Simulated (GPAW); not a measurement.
System: zincblende CuI, space group F-43m (No. 216), 2 atoms in the primitive cell; cubic a = 6.063 Å. Starting point: LDA, the program's PAW data sets (release 1.2.1) made for this functional, no spin polarisation, no spin-orbit coupling, 4×4×4 k mesh, 450 eV cutoff, Fermi-Dirac smearing of 0.001 eV (GPAW 26.7.0). Many-body step: G0W0 with response cutoff 150 eV, frequency model plasmon pole and response bands 232, extrapolated in the response cutoff.

In LDA the smallest gap over these k points is 0.95 eV, with direct gaps of 0.95 eV at Γ.

What does G0W0 give?

Answer. Over the k points that were corrected, the smallest gap goes from 0.95 eV in LDA (direct at Γ) to 1.84 eV in G0W0 (direct at Γ), a change of +0.89 eV (+94 %). The quasiparticle weight (renormalisation factor) lies between 0.74 and 0.81 for the top filled and first empty levels.

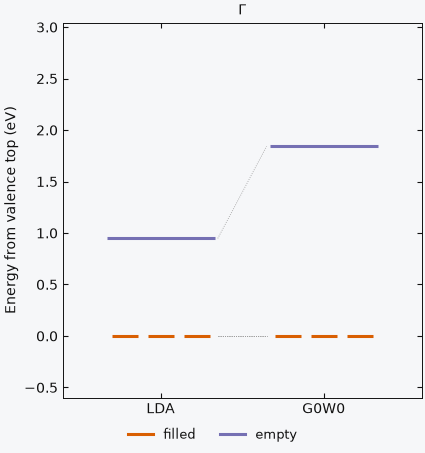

Levels at Γ in LDA and in G0W0, each set counted from its own valence top. Degenerate partners of corrected states are drawn at the same energy.

```
k point  LDA direct gap (eV)  G0W0 direct gap (eV)
      Γ                 0.95                  1.84
```

The k mesh is coarse (spacing up to 0.45 Å⁻¹), so the values aren't converged. The quasiparticle gap is taken among the few k points that were corrected. The long-wavelength limit can be off by several per cent where d states take part. Spin-orbit coupling is left out, which matters for I. The mesh is finite, so these values aren't fully converged.

Cost: the GPAW run behind this (2 atoms in its input) took 5.8 min of wall time on one thread of Arm Neoverse V2. The host was shared, so the time is rough.
